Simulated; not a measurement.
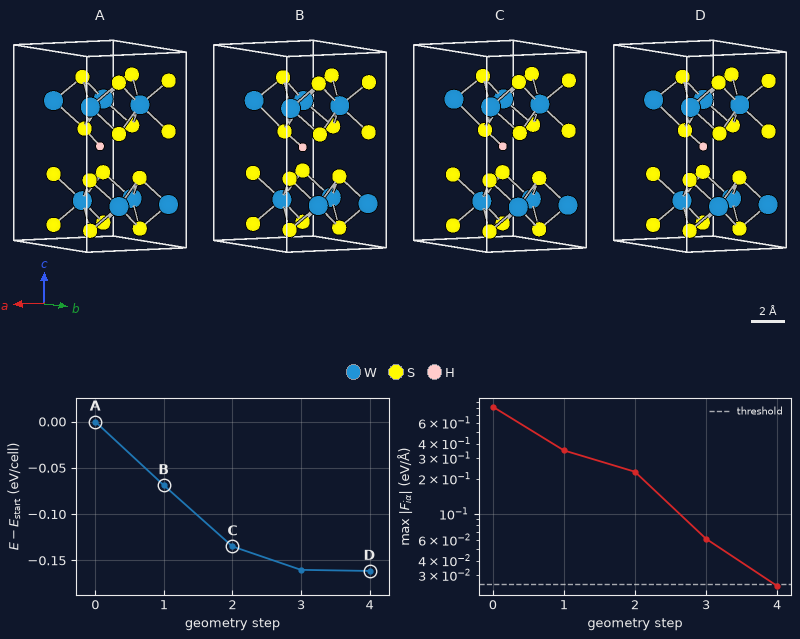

Frames of a relaxation of a defect cell of composition HW$_{8}$S$_{16}$ (cell charge −1), marked on the history of the run. The picture is a ball-and-stick view of the cell of the calculation (origin shifted), seen from a free direction.

Method: DFT PBE+D3(BJ), scalar-relativistic, plane waves, PAW; settings changed.

The input:
```yaml
crystal:
  lattice:
    - [3.1541397672, -5.463130331, 0.0]
    - [-6.3082795344, 0.0, 0.0]
    - [0.0, 0.0, -12.1450302921]
  atoms:
    - { symbol: W, position: [0.1646371998, 0.3347552192, 0.2472422308] }
    - { symbol: W, position: [0.6653236109, 0.3342004125, 0.2464599833] }
    - { symbol: W, position: [0.1646630985, 0.8349401612, 0.2470999339] }
    - { symbol: W, position: [0.6648898854, 0.8349819905, 0.2472429663] }
    - { symbol: W, position: [0.3300317164, 0.1678393848, 0.7494105902] }
    - { symbol: W, position: [0.83131625, 0.1689276689, 0.750133227] }
    - { symbol: W, position: [0.3322292539, 0.6682517331, 0.7524170466] }
    - { symbol: W, position: [0.8324250249, 0.6700878757, 0.7493785728] }
    - { symbol: S, position: [0.1658065478, 0.334848403, 0.8803318272] }
    - { symbol: S, position: [0.6645505735, 0.3355033094, 0.8794660787] }
    - { symbol: S, position: [0.1647167184, 0.8355159748, 0.8795377367] }
    - { symbol: S, position: [0.6656251328, 0.8344217786, 0.8803175428] }
    - { symbol: S, position: [0.3324321306, 0.1628717077, 0.3748993815] }
    - { symbol: S, position: [0.833362431, 0.1669595494, 0.3764615376] }
    - { symbol: S, position: [0.3312812984, 0.6684263435, 0.3770199012] }
    - { symbol: S, position: [0.8345859208, 0.6698672847, 0.3750550685] }
    - { symbol: S, position: [0.1671056706, 0.3378807751, 0.6184197539] }
    - { symbol: S, position: [0.6647011797, 0.3351852326, 0.619974305] }
    - { symbol: S, position: [0.1512914376, 0.8474841745, 0.6162416373] }
    - { symbol: S, position: [0.6619774686, 0.8342622481, 0.6211346914] }
    - { symbol: S, position: [0.3313814063, 0.1681055829, 0.1173379385] }
    - { symbol: S, position: [0.8319273916, 0.1676813164, 0.1172103829] }
    - { symbol: S, position: [0.3313745632, 0.6682648239, 0.117521408] }
    - { symbol: S, position: [0.8314780842, 0.6681339847, 0.1173439018] }
    - { symbol: H, position: [0.0630683738, -0.0619252053, 0.5291112537] }
  host:
    lattice:
      - [3.1541397672, 0.0, 0.0]
      - [-1.5770698836, 2.7315651655, 0.0]
      - [0.0, 0.0, 12.1450302921]
    atoms:
      - { symbol: W, position: [0.3333333333, 0.6666666667, 0.7501964938] }
      - { symbol: W, position: [0.6666666667, 0.3333333333, 0.2498035062] }
      - { symbol: S, position: [0.3333333333, 0.6666666667, 0.1201425056] }
      - { symbol: S, position: [0.6666666667, 0.3333333333, 0.6205429627] }
      - { symbol: S, position: [0.3333333333, 0.6666666667, 0.3794570373] }
      - { symbol: S, position: [0.6666666667, 0.3333333333, 0.8798574944] }
total_charge: -1
basis:
  ecutwfc: 420
  xc_grid: 2
kpoints:
  mp_grid: { grid: [3, 3, 2], shift: [0.0, 0.0, 0.5] }
hamiltonian:
  xc: pbe
  dispersion: d3bj
scf:
  occupations: { method: gaussian, width: 0.01 }
  n_extra_bands: 2
output:
  forces: true
  eigenvalues: true
relax:
  adjacent_minimum: "off"
  f_tol: 0.025
  max_steps: 45
```

Command:
```bash
dft run input.yaml --threads 4 --pin off --max-ram 10240MiB --backend cpu --events-out ev --progress --plain --runs-dir out
```

**What happens along the run?**

H25 moves most: 0.21 Å along [−1 1 0]. Largest moves by element: H 0.21 Å, S 0.10 Å, W 0.04 Å. The cell stays as it was. Some distances before and after: W7–S19 2.570 → 2.680 Å, S19–H25 1.440 → 1.509 Å, W8–S19 2.379 → 2.420 Å, W5–W8 3.139 → 3.101 Å. Bond angles that change, for instance: W7–S19–H25 172.7° → 177.5°, W5–S19–H25 105.9° → 102.0°, W5–S19–W7 79.1° → 76.1°. After 4 geometry steps the energy has fallen by 0.161 eV per cell of the calculation. The largest force component goes from 0.83 to 0.024 eV/Å. From step 0 to 1: S and H atoms move most (0.18 Å), energy −68.8 meV per cell of the calculation. From step 1 to 2: S10 moves most (0.11 Å), energy −66.1 meV per cell of the calculation. From step 2 to 4: S11 moves most (0.06 Å), energy −26.5 meV per cell of the calculation.

Limits of the set-up: the periodic images lie only 6.3 Å apart, so the values are limited by the cell's size; the cell is charged, on a uniform background, and energies carry no finite-size correction.

Timing: the run behind this (25 atoms in its input) took 1.8 min of wall time on 4 threads of Arm Neoverse V2, with a peak memory of 1.3 GiB. The machine was shared with other jobs. The program was a development build.
